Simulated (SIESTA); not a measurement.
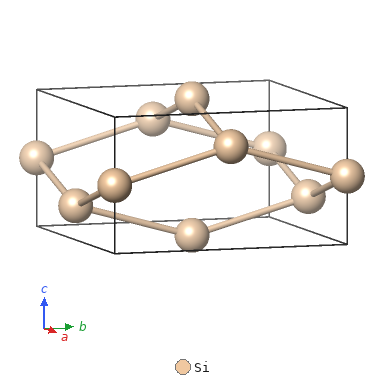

System: Si, space group I4_1/amd (No. 141). The picture shows the conventional cell.

Structure:
```cif
data_structure
_symmetry_space_group_name_H-M 'P 1'
_symmetry_Int_Tables_number 1
_cell_length_a 3.6075
_cell_length_b 3.6075
_cell_length_c 3.6075
_cell_angle_alpha 97.803
_cell_angle_beta 97.803
_cell_angle_gamma 136.757
_cell_volume 29.90
loop_
_atom_site_label
_atom_site_type_symbol
_atom_site_fract_x
_atom_site_fract_y
_atom_site_fract_z
_atom_site_occupancy
Si1 Si 0.50000 0.50000 0.00000 1
Si2 Si 0.25000 0.75000 0.50000 1
```

Calculation (SIESTA 5.4.2): DFT in numerical atomic orbitals with pseudopotentials, no spin polarisation; energies at scaled volumes of the given cell, shape and fractions fixed, counted from the fit's minimum, third-order Birch-Murnaghan fit. Level: LDA.

- k mesh: 11×11×11
- occupations: Fermi–Dirac
- smearing width: 0.05 eV
- potentials: PseudoDojo 0.4 standard, converted to PSML, two zetas on semicore shells
- program settings: basis DZP, mesh cutoff 500 Ry

What does the calculation give for the energy and pressure against volume? The volume takes the values 14.053, 14.352, 14.651, 14.950, 15.249, 15.548, 15.847 Å³/atom.

A third-order Birch–Murnaghan fit gives V0 = 14.93 Å³/atom, B0 = 111 GPa and B′ = 4.8. The energy is 20.12 meV/atom at volume 14.053 Å³/atom and 17.32 meV/atom at 15.847 Å³/atom; the lowest computed point is at volume 14.950 Å³/atom (0.00 meV/atom). The pressure falls from 7.77 GPa at volume 14.053 Å³/atom to −5.71 GPa at 15.847 Å³/atom, and changes sign near 14.93 Å³/atom.

| volume (Å³/atom) | energy (meV/atom) | pressure (GPa) |
| --- | --- | --- |
| 14.053 | 20.12 | 7.77 |
| 14.352 | 8.42 | 4.84 |
| 14.651 | 1.90 | 2.22 |
| 14.950 | 0.00 | −0.12 |
| 15.249 | 2.24 | −2.21 |
| 15.548 | 8.15 | −4.06 |
| 15.847 | 17.32 | −5.71 |

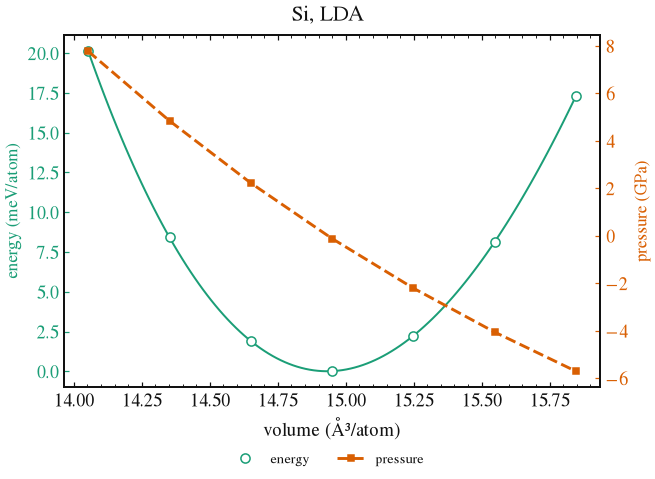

Limits of the calculation: mulliken charges mean little with such far-reaching orbitals; the atomic fractions, and in a volume scan the shape, are frozen while scaling, which makes layered, chain and framework solids too stiff.

Cost: a run of the LDA equation of state behind this (2 atoms in its input) took 10 min (wall time) on one thread of Intel Xeon Platinum 8259CL (Skylake/Cascade Lake). The host was shared, so the time is rough.
